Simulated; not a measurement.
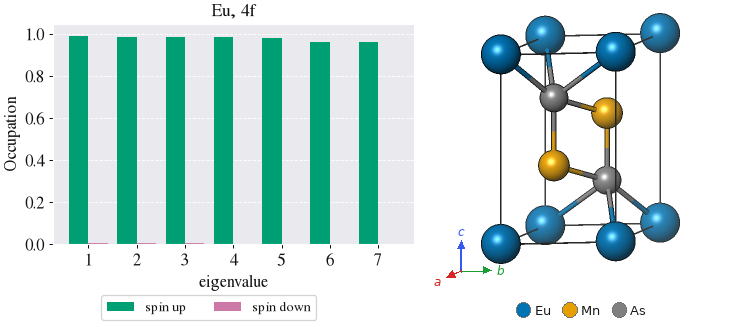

Write a caption with the findings.

Eigenvalues of the local occupation matrix of the f shell (Löwdin-orthogonalised atomic projectors). The structure is drawn too. System: EuMn₂As₂, space group P3m1, 5 atoms in the cell, EuMn2As2 type. Method: DFT r2SCAN, scalar-relativistic, plane waves, PAW, spin-polarised, 8×8×4 k mesh.

Counting eigenvalues over 0.6 as filled, Eu has 7 filled f states (f⁷), 7 up and 0 down; the eigenvalues sum to 6.9.

Spin-orbit coupling is left out, which matters for Eu. Open shells can settle in several states, and this one need not be the lowest.

Run time: a run of the calculation behind this (2 SCF iterations) needed 2.6 min (wall time) on 4 threads of Arm Neoverse V2. Shared host; development build.
